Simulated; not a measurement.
Consider Nb6AlGe.

Space group Pm-3. The cell comes from a database of computed structures, not from a measurement.

```
CELL_PARAMETERS angstrom
5.19379 0.00000 0.00000
0.00000 5.19379 0.00000
0.00000 0.00000 5.19379
ATOMIC_POSITIONS crystal
Al 0.50000 0.50000 0.50000
Nb 0.00000 0.50000 0.74995
Nb 0.50000 0.25005 0.00000
Nb 0.74995 0.00000 0.50000
Nb 0.00000 0.50000 0.25005
Nb 0.50000 0.74995 0.00000
Nb 0.25005 0.00000 0.50000
Ge 0.00000 0.00000 0.00000
```

All numbers below come from DFT PBE, scalar-relativistic, plane waves, PAW.

Question: What makes up the frontier states of this crystal?

Answer: The calculation finds no gap at the Fermi level. The states at the Fermi level: Nb 4d (85 %) by Löwdin projection on a minimal orbital set; in space Nb about 90 %, Ge little and Al little.

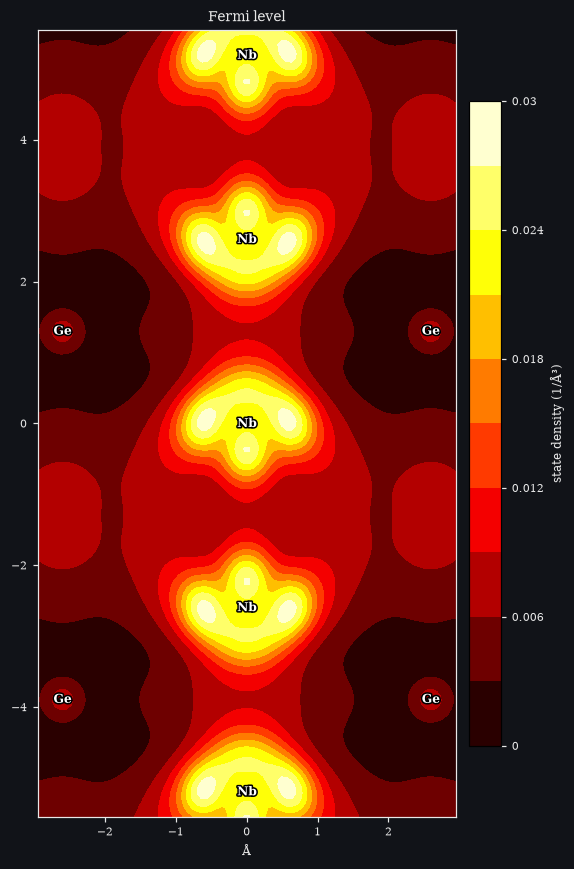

Computed densities of these states (window −0.25 to +0.25 eV about the Fermi level) on the (100) plane of the conventional cell.

In a PAW calculation such maps are meaningful between the atoms, not at the nuclei.

Cost of the run: 25 s on 2 threads of Arm Neoverse N1 (shared host), peak memory 0.56 GiB.
